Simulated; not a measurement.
## Run report: Pt, geometry relaxation (part 5 of 5)

The same run, continued: Pt (defect cell, 28 atoms in the cell); DFT, PBE, plane waves, PAW, no spin polarisation; cutoff 420 eV, 1×1×1 k-mesh, Gaussian smearing of 0.1 eV. The structure derives from a Materials Project entry. The run did not end well. It belongs to a series of runs on one base structure; here: Pt interstitial, charge +0, atoms relaxed at the host's cell. The settings are looser than a standard set-up, so the numbers are not reference values.

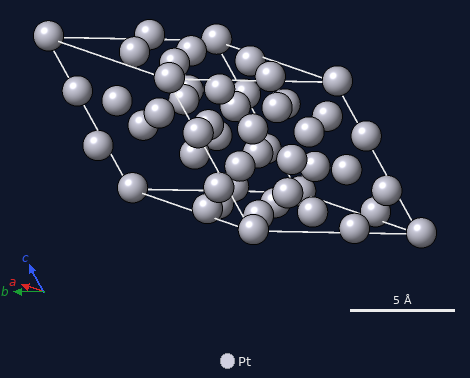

Figure 1. The geometry at step 40 of the log (spheres-only view of the cell of the calculation, seen at an oblique angle).

**Trajectory as extended XYZ, continued**
```
28
Lattice="-5.9553 5.9553 0.0000 -5.9553 0.0000 5.9553 0.0000 5.9553 5.9553" Properties=species:S:1:pos:R:3:forces:R:3 step=34 energy=-350636.84846
Pt    0.1016    0.1524   -0.0358    0.0332  -0.0333  -0.0433
Pt   -2.1732    2.5009    0.0954   -0.0049   0.0399  -0.0692
Pt   -2.0232   -0.0470    2.2567   -0.0486   0.1821  -0.0190
Pt   -0.4608    1.8642    1.8175    0.0974  -0.0426   0.0091
Pt   -4.2062    4.0406   -0.1709    0.1692  -0.2089   0.1161
Pt   -4.3410    2.2037    2.4048    0.0618   0.0495  -0.0316
Pt   -2.1426    3.6621    2.5461   -0.1243   0.0393  -0.1510
Pt   -4.2143   -0.1532    3.6958    0.0871   0.1054  -0.1070
Pt   -1.5291    1.8658    4.3352   -0.0699   0.0607  -0.0697
Pt    0.1089    3.7908    3.8859   -0.0027  -0.0111  -0.0064
Pt   -5.9860    4.1979    1.7326    0.0081  -0.0198   0.1311
Pt   -3.7776    5.4312    2.1126   -0.2845  -0.0338   0.0962
Pt   -6.2651    2.3219    4.1910   -0.1472   0.0200  -0.1044
Pt   -4.0852    4.1953    4.3638   -0.0024   0.0795  -0.0673
Pt   -1.7541    6.0888    3.9252   -0.0540  -0.2249   0.0927
Pt   -3.8969    1.8005    5.1051    0.0985  -0.0809   0.0702
Pt   -1.8844    4.0254    5.8774    0.0854  -0.1763   0.1475
Pt   -8.2231    3.9814    3.9096    0.0181   0.0206   0.1374
Pt   -5.9094    5.8913    3.9000   -0.0433   0.0282   0.0480
Pt   -3.8842    7.7688    4.1265    0.0728   0.1159  -0.0177
Pt   -6.0776    4.0916    6.0252    0.0306   0.0535  -0.1003
Pt   -3.3684    6.1483    6.0004    0.0863   0.0062   0.0810
Pt   -4.0249    4.3544    7.6193   -0.0932  -0.0967   0.0147
Pt   -8.0882    5.8919    6.0447    0.1120   0.0737  -0.0503
Pt   -5.5258    7.5087    6.0982    0.0391  -0.1094   0.0912
Pt   -6.1775    5.7212    7.9383    0.0289   0.0504  -0.0358
Pt   -7.3774    7.9819    7.7557    0.0733   0.0674  -0.1251
Pt   -9.8404    7.8777    7.5385   -0.2267   0.0454  -0.0371
28
Lattice="-5.9553 5.9553 0.0000 -5.9553 0.0000 5.9553 0.0000 5.9553 5.9553" Properties=species:S:1:pos:R:3:forces:R:3 step=35 energy=-350636.91506
Pt    0.1174    0.1291   -0.0239    0.0193  -0.0903   0.0120
Pt   -2.1488    2.4996    0.0942   -0.0133   0.1416  -0.0976
Pt   -2.0682    0.0062    2.2966   -0.1273   0.1161  -0.0361
Pt   -0.4475    1.8532    1.8262    0.0692   0.0019  -0.0098
Pt   -4.2542    3.9796   -0.1534    0.2107  -0.2328   0.1340
Pt   -4.3280    2.2219    2.4134    0.0778   0.0070  -0.0039
Pt   -2.1286    3.6580    2.5115   -0.0898   0.0752  -0.1248
Pt   -4.2623   -0.1558    3.7111    0.1076   0.0270  -0.2536
Pt   -1.5399    1.8685    4.3384   -0.0320   0.0935  -0.1314
Pt    0.0947    3.7825    3.8755    0.0961   0.0234   0.0306
Pt   -6.0319    4.2145    1.8093   -0.1026  -0.0277   0.0339
Pt   -3.7794    5.4114    2.0594   -0.4146  -0.0668   0.1080
Pt   -6.2935    2.3263    4.1663   -0.1987   0.0333  -0.1525
Pt   -4.0509    4.2219    4.3464    0.0376   0.0992  -0.1630
Pt   -1.7445    6.0483    3.9404   -0.0726  -0.2267   0.0351
Pt   -3.9159    1.8092    5.0918    0.0445  -0.0868   0.1118
Pt   -1.8847    4.0046    5.8946    0.1456  -0.1974   0.2153
Pt   -8.2327    4.0393    3.9592   -0.0465  -0.0965   0.1415
Pt   -5.8746    5.9201    3.8792   -0.0737   0.0717   0.1472
Pt   -3.8394    7.7727    4.1180    0.0743   0.1254   0.0055
Pt   -6.0513    4.1010    5.9867    0.0177   0.0807  -0.1404
Pt   -3.3486    6.1466    6.0074    0.0835   0.0286   0.1673
Pt   -4.0255    4.3544    7.6271   -0.0565  -0.0737   0.0232
Pt   -8.0910    5.8916    6.0289    0.1572   0.1389   0.0309
Pt   -5.5039    7.5044    6.0994    0.0308  -0.1389   0.0379
Pt   -6.1863    5.7133    7.9166    0.0686   0.0086  -0.0175
Pt   -7.3759    7.9603    7.7400    0.1569   0.1871  -0.1394
Pt   -9.8306    7.8757    7.5348   -0.1699  -0.0218   0.0361
28
Lattice="-5.9553 5.9553 0.0000 -5.9553 0.0000 5.9553 0.0000 5.9553 5.9553" Properties=species:S:1:pos:R:3:forces:R:3 step=37 energy=-350637.10549
Pt    0.1456    0.0537   -0.0075    0.1012   0.0016   0.0463
Pt   -2.0733    2.4801    0.0677    0.0611   0.0909   0.1550
Pt   -2.1507    0.1133    2.3586   -0.0969  -0.0618   0.0758
Pt   -0.4081    1.8563    1.8305   -0.1068   0.0486  -0.1442
Pt   -4.2677    3.8503   -0.0610   -0.1840  -0.1228  -0.0971
Pt   -4.2753    2.2657    2.4110    0.0506  -0.0460   0.1480
Pt   -2.0856    3.6998    2.4100    0.1605   0.0114   0.0547
Pt   -4.3246   -0.1497    3.7043   -0.0747  -0.0733  -0.1480
Pt   -1.5828    1.9125    4.2867   -0.0272   0.0087   0.0951
Pt    0.1057    3.7830    3.9138    0.0660  -0.0139   0.0564
Pt   -6.1732    4.2390    1.9532   -0.2476   0.0274   0.0534
Pt   -3.8763    5.3803    1.9767    0.2079  -0.0574  -0.3476
Pt   -6.3437    2.3078    4.0738    0.0663   0.0023   0.0606
Pt   -3.9775    4.2791    4.2661    0.0513   0.1110   0.1962
Pt   -1.7595    5.9340    3.9583    0.1995   0.2095  -0.0406
Pt   -3.9625    1.8252    5.1085   -0.1160  -0.1013  -0.1433
Pt   -1.9010    3.9157    5.9539   -0.0614   0.0369  -0.2267
Pt   -8.2616    4.1361    4.0583   -0.0926  -0.0898  -0.0566
Pt   -5.8429    6.0068    3.8770    0.0502  -0.0237  -0.1227
Pt   -3.7626    7.7936    4.1349   -0.0145   0.0084  -0.0601
Pt   -6.0051    4.1425    5.8628    0.0677  -0.1382  -0.1001
Pt   -3.2882    6.1353    6.0448   -0.0200  -0.0445  -0.0528
Pt   -4.0342    4.3287    7.6345    0.0389   0.1903   0.0221
Pt   -8.0829    5.9603    6.0366   -0.2045   0.1016   0.2136
Pt   -5.4707    7.4473    6.0815    0.0073   0.0501   0.0297
Pt   -6.1975    5.6706    7.8844   -0.0690  -0.0216   0.0766
Pt   -7.3496    7.9446    7.7000   -0.0967   0.1127   0.0511
Pt   -9.8205    7.8465    7.5754    0.2836  -0.2175   0.2053
28
Lattice="-5.9553 5.9553 0.0000 -5.9553 0.0000 5.9553 0.0000 5.9553 5.9553" Properties=species:S:1:pos:R:3:forces:R:3 step=38 energy=-350636.95283 accepted=F
Pt    0.1698    0.0012    0.0425   -0.4520   0.0194  -0.4173
Pt   -2.0443    2.5364    0.1168   -0.0658  -0.2942  -0.4018
Pt   -2.2147    0.1893    2.4063    0.4960  -0.0263   0.1195
Pt   -0.3560    1.8702    1.8299    0.2026  -0.1684   0.1244
Pt   -4.3536    3.6923   -0.0165    0.7687   0.8866   0.1857
Pt   -4.2360    2.2618    2.4633    0.1662   0.3373  -0.2265
Pt   -2.0182    3.7248    2.3985   -0.1192   0.0885   0.1719
Pt   -4.3924   -0.1822    3.6744   -0.0520   0.4483   0.4815
Pt   -1.6210    1.9115    4.3133   -0.1208   0.1787  -0.1530
Pt    0.1219    3.7281    3.9212   -0.3104  -0.1509  -0.2106
Pt   -6.3171    4.2614    2.0836    0.3984   0.4540  -0.1398
Pt   -3.9112    5.2870    1.8541   -0.3374  -0.1142   0.8618
Pt   -6.3814    2.3369    4.0224    0.3122  -0.0632   0.1869
Pt   -3.8989    4.3486    4.2555    0.0459  -0.0780  -0.5195
Pt   -1.7184    5.9676    3.9438   -0.1561   0.1486   0.2635
Pt   -4.0353    1.8151    5.0992   -0.4106  -0.0088   0.1637
Pt   -1.8830    3.9236    5.9266    0.1929  -0.0772   0.2407
Pt   -8.3451    4.1720    4.1038    0.0584   0.0259  -0.1324
Pt   -5.8003    6.0767    3.8353   -0.1756  -0.1604   0.0767
Pt   -3.7235    7.7841    4.1362    0.1140  -0.0659   0.1226
Pt   -5.9726    4.1934    5.7577   -0.0540  -0.1715   0.1840
Pt   -3.2124    6.1643    6.0633   -0.2302  -0.1176   0.0277
Pt   -4.0323    4.3153    7.5873    0.0765  -0.1460   0.1484
Pt   -8.1443    6.0015    6.0752    0.4693  -0.3503  -0.5984
Pt   -5.4335    7.3844    6.0875   -0.3310  -0.1448  -0.3556
Pt   -6.2246    5.6375    7.8564    0.1839  -0.1729  -0.0975
Pt   -7.3030    7.9542    7.6498   -0.0830  -0.0753   0.3062
Pt   -9.7446    7.8014    7.6074   -0.5871  -0.2006  -0.4127
28
Lattice="-5.9553 5.9553 0.0000 -5.9553 0.0000 5.9553 0.0000 5.9553 5.9553" Properties=species:S:1:pos:R:3:forces:R:3 step=40 energy=-350637.20871
Pt    0.1409   -0.0014    0.0134   -0.1724  -0.0591   0.0296
Pt   -2.0410    2.4972    0.0831   -0.0678  -0.0013  -0.0498
Pt   -2.2001    0.1716    2.3969    0.0788   0.0265   0.0131
Pt   -0.3747    1.8514    1.8294    0.0554  -0.0002  -0.0333
Pt   -4.2921    3.7689   -0.0440    0.2282   0.0532  -0.0603
Pt   -4.2207    2.3080    2.4337   -0.0419   0.0672  -0.0334
Pt   -2.0066    3.7308    2.3987   -0.0506   0.0277   0.0531
Pt   -4.3814   -0.1586    3.6856    0.0662   0.0988   0.0809
Pt   -1.6355    1.9188    4.3024    0.0309   0.0122   0.0586
Pt    0.1108    3.7421    3.9287   -0.0826  -0.0851  -0.0298
Pt   -6.2831    4.2729    2.0515    0.1353   0.0722   0.0350
Pt   -3.8958    5.2939    1.8972   -0.1082  -0.1208   0.1836
Pt   -6.3424    2.3494    4.0240    0.0623  -0.0187  -0.0081
Pt   -3.9031    4.3293    4.2564    0.0540   0.0107  -0.0815
Pt   -1.7276    5.9938    3.9549    0.0715   0.0906   0.0129
Pt   -4.0444    1.8107    5.1118   -0.1181   0.0010   0.0985
Pt   -1.8889    3.9206    5.9403   -0.0071   0.0297   0.0317
Pt   -8.3201    4.1498    4.0670    0.0039  -0.0352  -0.1111
Pt   -5.8248    6.0469    3.8653   -0.0896   0.0132   0.0406
Pt   -3.7450    7.7790    4.1410   -0.0169  -0.0514   0.1164
Pt   -5.9615    4.1493    5.8037    0.0035  -0.0131   0.1114
Pt   -3.2734    6.1454    6.0626    0.0133   0.0537  -0.0289
Pt   -4.0202    4.3028    7.6254   -0.0152  -0.0640   0.0120
Pt   -8.1090    5.9692    6.0494    0.0675  -0.0370  -0.1334
Pt   -5.4686    7.4365    6.0772   -0.0408   0.0115   0.0041
Pt   -6.2027    5.6455    7.8594   -0.0082   0.0040  -0.0793
Pt   -7.3328    7.9529    7.6794    0.0870  -0.0893  -0.0805
Pt   -9.7823    7.7815    7.6003   -0.1387   0.0035  -0.1520
28
Lattice="-5.9553 5.9553 0.0000 -5.9553 0.0000 5.9553 0.0000 5.9553 5.9553" Properties=species:S:1:pos:R:3:forces:R:3 step=42 energy=-350637.20449 accepted=F
Pt    0.0509   -0.0994    0.0825    0.1495   0.2689  -0.1319
Pt   -2.0003    2.5160    0.0629    0.1310  -0.2141   0.0237
Pt   -2.2163    0.2640    2.4305    0.0189   0.0393   0.1236
Pt   -0.3538    1.8781    1.8296   -0.0174  -0.0628   0.0208
Pt   -4.1874    3.7918   -0.1438   -0.2468  -0.0102  -0.0786
Pt   -4.1978    2.4211    2.4360    0.1164  -0.3178  -0.0186
Pt   -1.9508    3.7671    2.4350   -0.0880   0.0335  -0.0276
Pt   -4.4093   -0.1516    3.6697    0.0123   0.0765  -0.1671
Pt   -1.7206    1.9358    4.4007   -0.0931   0.0002  -0.1670
Pt    0.0952    3.6977    3.9410    0.1095   0.1618   0.1079
Pt   -6.3428    4.2809    2.1733    0.0849   0.1554  -0.5577
Pt   -3.9487    5.1787    1.8895   -0.0913   0.1657   0.0369
Pt   -6.3253    2.4079    3.9355   -0.0273  -0.3162   0.2731
Pt   -3.8176    4.3786    4.2952   -0.0488   0.0171   0.0263
Pt   -1.6422    6.1074    3.9440   -0.0923  -0.1794   0.1608
Pt   -4.2043    1.7778    5.1389    0.1598   0.0766   0.1202
Pt   -1.8556    3.9800    5.9668   -0.1355  -0.2303   0.1571
Pt   -8.3532    4.0841    3.9181   -0.0546   0.1030   0.1333
Pt   -5.8781    6.0637    3.9375    0.0343   0.0982  -0.0181
Pt   -3.7491    7.7194    4.1445   -0.0330   0.2201  -0.1679
Pt   -5.8892    4.0914    5.8156    0.1459  -0.1050  -0.1136
Pt   -3.2719    6.1783    6.0862   -0.0883  -0.0450   0.1381
Pt   -3.9762    4.2652    7.6426   -0.0670  -0.1672  -0.0859
Pt   -8.1516    5.8761    5.9991    0.0616   0.1161   0.0389
Pt   -5.4399    7.5137    6.0796    0.2243  -0.1205   0.0796
Pt   -6.1769    5.6249    7.7989    0.0084   0.0772  -0.1388
Pt   -7.3317    7.9138    7.5983   -0.1820   0.0666   0.2153
Pt   -9.7817    7.6960    7.5870    0.0083   0.0921   0.0172
28
Lattice="-5.9553 5.9553 0.0000 -5.9553 0.0000 5.9553 0.0000 5.9553 5.9553" Properties=species:S:1:pos:R:3:forces:R:3 step=43 energy=-350637.27346
Pt    0.0941   -0.0360    0.0398    0.0643  -0.0360   0.0444
Pt   -2.0252    2.4986    0.0700    0.0101   0.0326  -0.0129
Pt   -2.1971    0.2090    2.4090   -0.0306   0.0348   0.0353
Pt   -0.3700    1.8674    1.8302    0.0101   0.0276  -0.0201
Pt   -4.2354    3.7965   -0.1031    0.0161   0.0467  -0.0327
Pt   -4.2127    2.3519    2.4312   -0.0072   0.0213   0.0339
Pt   -1.9925    3.7464    2.4186    0.0528   0.0568   0.0101
Pt   -4.3851   -0.1458    3.6760    0.0115  -0.0103  -0.0470
Pt   -1.6695    1.9289    4.3461    0.0024   0.0038   0.0400
Pt    0.0979    3.7361    3.9342   -0.0192   0.0023   0.0029
Pt   -6.2921    4.2721    2.0873   -0.0899  -0.0598   0.1191
Pt   -3.9218    5.2496    1.9047   -0.0618  -0.0919  -0.0642
Pt   -6.3293    2.3637    3.9913    0.0160   0.0577  -0.0937
Pt   -3.8709    4.3473    4.2767    0.0324   0.0620   0.0283
Pt   -1.6905    6.0413    3.9540   -0.0280   0.0101  -0.0150
Pt   -4.1090    1.7999    5.1291   -0.0410  -0.0642  -0.0542
Pt   -1.8828    3.9437    5.9607    0.0218  -0.0252  -0.0375
Pt   -8.3245    4.1134    3.9876   -0.0141  -0.0463   0.0018
Pt   -5.8547    6.0495    3.9033    0.0114   0.0115  -0.0242
Pt   -3.7532    7.7546    4.1430   -0.0053  -0.0148  -0.0098
Pt   -5.9263    4.1104    5.8197   -0.0085   0.0041  -0.0260
Pt   -3.2801    6.1579    6.0744    0.0381  -0.0040  -0.0120
Pt   -4.0017    4.2840    7.6395   -0.0107   0.0231   0.0183
Pt   -8.1245    5.9243    6.0195   -0.0056   0.0083   0.0275
Pt   -5.4530    7.4780    6.0840   -0.0152  -0.0063   0.0104
Pt   -6.1900    5.6381    7.8283    0.0053  -0.0596   0.0061
Pt   -7.3371    7.9298    7.6487   -0.0168   0.0064  -0.0051
Pt   -9.7894    7.7477    7.5910    0.0616   0.0094   0.0762
28
Lattice="-5.9553 5.9553 0.0000 -5.9553 0.0000 5.9553 0.0000 5.9553 5.9553" Properties=species:S:1:pos:R:3:forces:R:3 step=45 energy=-350637.29370
Pt    0.0773   -0.0585    0.0551    0.0114   0.0239   0.0027
Pt   -2.0123    2.5028    0.0630    0.0114  -0.0093  -0.0070
Pt   -2.2024    0.2389    2.4233   -0.0264   0.0403   0.0311
Pt   -0.3614    1.8793    1.8283   -0.0056  -0.0147  -0.0135
Pt   -4.2168    3.8008   -0.1317    0.0191  -0.0151  -0.0652
Pt   -4.1959    2.3670    2.4420    0.0055  -0.0128   0.0184
Pt   -1.9783    3.7637    2.4136    0.0165   0.0083  -0.0121
Pt   -4.3997   -0.1364    3.6592    0.0198   0.0127  -0.0436
Pt   -1.6875    1.9403    4.3619   -0.0100  -0.0112   0.0192
Pt    0.0871    3.7382    3.9387   -0.0192   0.0171  -0.0005
Pt   -6.3250    4.2727    2.1285    0.0072   0.0193  -0.0122
Pt   -3.9534    5.2120    1.8888   -0.0580  -0.0355  -0.0040
Pt   -6.3221    2.3638    3.9670    0.0140  -0.0531  -0.0020
Pt   -3.8392    4.3693    4.2775    0.0132   0.0445   0.0289
Pt   -1.6771    6.0597    3.9494    0.0014   0.0080   0.0316
Pt   -4.1390    1.7899    5.1411    0.0117  -0.0036   0.0212
Pt   -1.8800    3.9450    5.9718   -0.0405  -0.0375  -0.0059
Pt   -8.3323    4.1083    3.9650   -0.0151  -0.0003   0.0073
Pt   -5.8591    6.0656    3.9182   -0.0082   0.0076  -0.0016
Pt   -3.7555    7.7473    4.1473   -0.0021   0.0071   0.0113
Pt   -5.8965    4.0907    5.8046    0.0115  -0.0037  -0.0216
Pt   -3.2766    6.1624    6.0866    0.0395  -0.0119   0.0108
Pt   -3.9920    4.2648    7.6468    0.0085   0.0139  -0.0167
Pt   -8.1381    5.9125    6.0130    0.0151   0.0225   0.0017
Pt   -5.4403    7.4973    6.0964    0.0045  -0.0111   0.0197
Pt   -6.1856    5.6253    7.7993   -0.0107  -0.0347  -0.0188
Pt   -7.3389    7.9182    7.6401   -0.0092   0.0188   0.0056
Pt   -9.7857    7.7175    7.6003   -0.0052   0.0104   0.0153
```

**Outcome**

- outcome: not converged
- wall time: 3.3 min (CPU time 10 min)
- peak memory: 0.77 GiB

Settings noted for this run: Pt interstitial, charge +0, atoms relaxed at the host's cell. The run did not converge: “geometry relaxation did not converge after 45 steps: max|allowed force component| = 6.52e-2 eV/Å (threshold 2.5e-2). Raise `relax.max_steps` over both its present limit and 45, loosen `relax.f_tol`, or start from a geometry closer to equilibrium …” Its last values aren't those of a finished run. The k-point mesh is coarse (a preliminary or cheap run), so energies and forces are approximate.

Hardware used: 4 threads of Intel Xeon at 2.7 GHz. The machine was shared with other jobs. The program was a development build.
